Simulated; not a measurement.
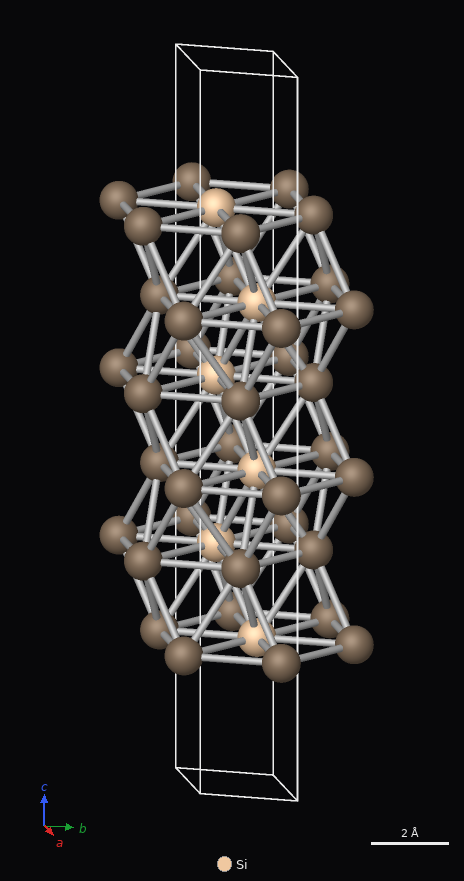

View slightly off an axis, drawn as a ball-and-stick model. The simulation cell is outlined; an atom on or near a face, edge or corner is repeated at each equivalent position. The bonded neighbours beyond the faces are included, in fainter colours.

The element is silicon. The cell holds six atoms. Si takes three kinds of site: two a cell with nine Si at about 2.7 Å; two a cell with twelve Si in an anticuboctahedral arrangement at about 2.7 Å; two a cell with twelve Si in an anticuboctahedral arrangement at about 2.7 Å. The contacts within bonding distance build Si layers parallel to (001).

It derives from a structure listed in the Materials Project. The crystal was then opened or pressed together across a cut. The program was used for an electronic-structure calculation on it.

Cost: the LDA single point behind this (6 atoms in its input) took 59 s of wall time on 2 threads of Intel Xeon at 2.5 GHz (Skylake/Cascade Lake), with a peak memory of 0.91 GiB. The host was shared with other jobs. The program was a development build.
